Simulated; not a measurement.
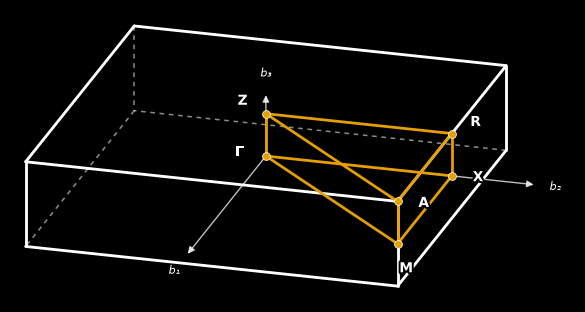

For AlInAs2, coordinates from a relaxation with DFT PBE, scalar-relativistic, plane waves, PAW: the first Brillouin zone and its special points. Geometry calculated from the standardised cell; symmetry tolerance 0.002 Å.

Space group P-4m2, No. 115; a = 4.204 Å, b = 4.204 Å, c = 17.902 Å, α = 90.00°, β = 90.00°, γ = 90.00°.

Labels and path follow the convention of Hinuma et al. (2017), as computed by seekpath; the arrows show the directions of the reciprocal primitive vectors b₁, b₂, b₃, in which coordinates are given; lengths include the factor 2π.

List the special points with their coordinates and distances from Γ.

```
point   k₁   k₂   k₃  length of k (1/Å)
    Γ    0    0    0              0.000
    Z    0    0  1/2              0.175
    M  1/2  1/2    0              1.057
    A  1/2  1/2  1/2              1.071
    R    0  1/2  1/2              0.768
    X    0  1/2    0              0.747
```

What is the zone's volume?

(2π)³ over the primitive cell's volume of 316.34 Å³: 0.784 Å⁻³.

Run time: a run of the PBE cell relaxation behind this (12 atoms in its input) took 2.1 min on 2 threads of Intel Xeon 6975P-C (Granite Rapids), with a peak memory of 1 GiB. The host was shared, so the time is rough. The program was a development build.
